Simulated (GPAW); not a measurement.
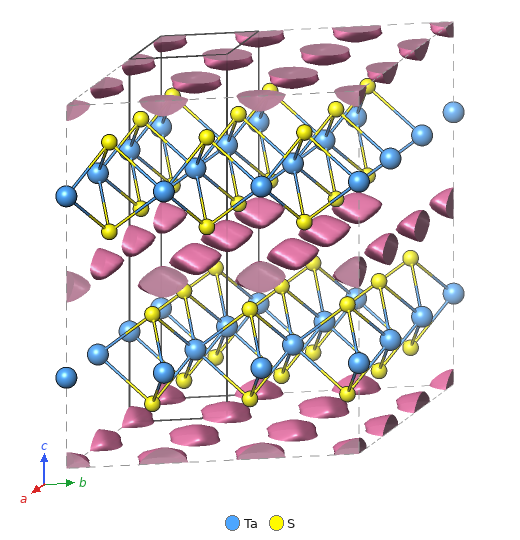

Crystal voids of TaS2 in space group P6_3/mmc: the pink surface encloses the regions where the procrystal electron density, the sum of the densities of spherically averaged neutral Hartree-Fock atoms, is below 0.005 e/bohr³ (3×3×1 cells, view slightly off an axis). No self-consistent density enters. Pale faces close the region where the drawn box cuts it. From Rb on the atoms have core potentials, so only their outer electrons count. The usual level for crystal voids is 0.002 e/bohr³; this crystal has almost no region below it, so a higher level is used, which marks the interstitial space of lowest density.

Source of the atomic positions: a cell listed in the Materials Project, as set up for an electronic-structure calculation.

```cif
data_structure
_symmetry_space_group_name_H-M 'P6_3/mmc'
_symmetry_Int_Tables_number 194
_cell_length_a 3.3385
_cell_length_b 3.3385
_cell_length_c 12.5511
_cell_angle_alpha 90.000
_cell_angle_beta 90.000
_cell_angle_gamma 120.000
_cell_volume 121.15
loop_
_atom_site_label
_atom_site_type_symbol
_atom_site_symmetry_multiplicity
_atom_site_Wyckoff_symbol
_atom_site_fract_x
_atom_site_fract_y
_atom_site_fract_z
_atom_site_occupancy
Ta1 Ta 2 b 0.00000 0.00000 0.75000 1
S1 S 4 f 0.33333 0.66667 0.37347 1
```

### What share of the cell is void by this measure?

The voids take about 2.6 % of the cell (3.1 Å³ of 121.1 Å³) and are bounded by about 15 Å² of surface per cell.

### Are the voids connected in the whole crystal?

They are isolated pockets that do not connect across cells.

### How low does the density fall, and where?

To about 0.003 e/bohr³ near 0.00, 0.00, 0.00 (fractional), 2.5 Å from the nearest nucleus.

### At what density do the voids first join through the crystal?

At about 0.0055 e/bohr³, as a two-dimensional network in layers parallel to (001).

A run of the PBE single point behind this (6 atoms in its input) took 1.8 min of wall time on one thread of Arm Neoverse V1. The host was shared with other jobs.
